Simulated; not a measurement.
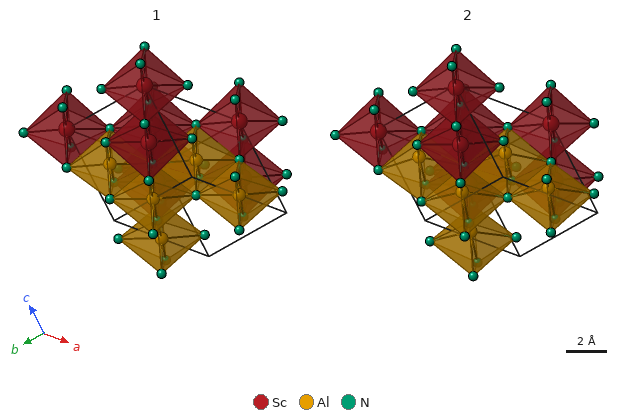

Two geometries of solid ScAlN2 (set up in P1), drawn at one scale. One is the start of a relaxation, the other its converged end. Style: polyhedral. Shown: the larger cell on standard axes (2 times the calculation's cell), from a free direction.

Method: DFT PBEsol, scalar-relativistic, plane waves, PAW. Set-up: plane-wave cutoff 420 eV; k-point mesh 8 × 8 × 8; occupations gaussian; smearing width 0.05 eV; no spin polarisation; cell and atoms relaxed; force threshold 0.01 eV/Å; at most 80 steps.

**Which of the two is the end point?**

Structure 1 is the relaxed one. Case: all Al atoms moved 0.5 Å in one direction; relaxed back. The energy falls by 583 meV per atom in 5 accepted moves (6 points after the start). The largest force component goes from 13 to 0.0041 eV/Å. The pressure goes from 25.36 to −0.01 GPa. The SCF was repeated once at an unchanged geometry on a basis and grid sized afresh for the cell, which shifted the energy by less than 0.05 meV per atom at most. The largest moves, 0.38 Å, are those of Al atoms. Largest moves by element: Al 0.38 Å, N 0.13 Å, Sc 0.13 Å. The cell doesn't change. Some distances before and after: Al–N 2.462 → 1.990 Å, Al–N 1.538 → 1.990 Å, Al–Sc 2.599 → 3.014 Å, Al–Sc 2.628 → 3.014 Å. Bond angles that change, for instance: N–Al–N 150.4° → 174.9°, Al–N–Al 150.4° → 174.9°, Al–N–Al 110.7° → 92.5°. Within 0.06 Å the space group is Cc at the start and I4_1/amd at the end; at a tighter tolerance it can be lower. The run took 8.7 min on 2 threads of Intel(R) Xeon(R) Processor @ 2.50GHz (Skylake/Cascade Lake), with other jobs on the host, peak memory 0.82 GiB.
